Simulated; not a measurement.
Take the following structure.

```cif
data_structure
_symmetry_space_group_name_H-M 'P 1'
_symmetry_Int_Tables_number 1
_cell_length_a 3.8963
_cell_length_b 3.8963
_cell_length_c 3.8963
_cell_angle_alpha 90.000
_cell_angle_beta 90.000
_cell_angle_gamma 90.000
_cell_volume 59.15
loop_
_atom_site_label
_atom_site_type_symbol
_atom_site_fract_x
_atom_site_fract_y
_atom_site_fract_z
_atom_site_occupancy
Ti1 Ti 0.00000 0.00000 0.00000 1
Al1 Al 0.50000 0.50000 0.00000 1
Al2 Al 0.50000 0.00000 0.50000 1
Al3 Al 0.00000 0.50000 0.50000 1
```

Q: Summarise the structure in words.

A: Its composition is TiAl₃. It is primitive cubic, space group Pm-3m (No. 221). The arrangement is known as Cu₃Au (L1₂) type. The cell has 4 atoms, namely 1 Ti, 3 Al. Around each Ti lie twelve Al in a cuboctahedral arrangement at 2.76 Å. Al bonds to eight Al and four Ti in a cuboctahedral arrangement (2.76 Å to Al, 2.76 Å to Ti). The bonds build a three-dimensional framework.

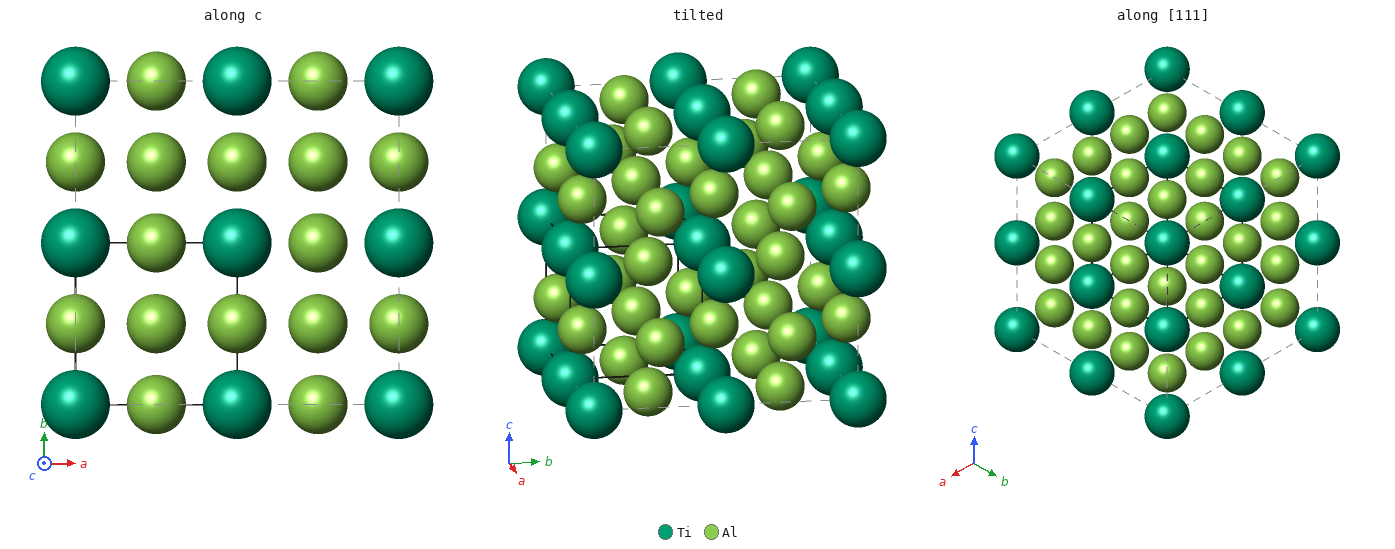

The figure gives a spheres-only picture of the atoms, viewed along the c axis, slightly off an axis and along [111]. The picture spans 2×2×2 cells, one conventional unit cell being drawn with solid lines. Colours: titanium teal, aluminium green.

The initial geometry was a structure listed in the Materials Project. The cell was then strained or its atoms displaced on purpose. A calculation with the program used it as input.

At this level of theory the run's own cell isn't at rest (compressed, at 6 GPa), so its distances can differ from those at equilibrium, the more so the softer the solid.

The r2SCAN single point behind this (4 atoms in its input) took 5 s of wall time on 2 threads of Intel Xeon Platinum 8488C (Sapphire Rapids), with a peak memory of 0.56 GiB. Launch command: `dft run input.yaml --threads 2 --pin off --max-ram 5120MiB --backend cpu --events-out ev --progress --plain --runs-dir out`. The host was shared, so the time is rough. The program was a development build.
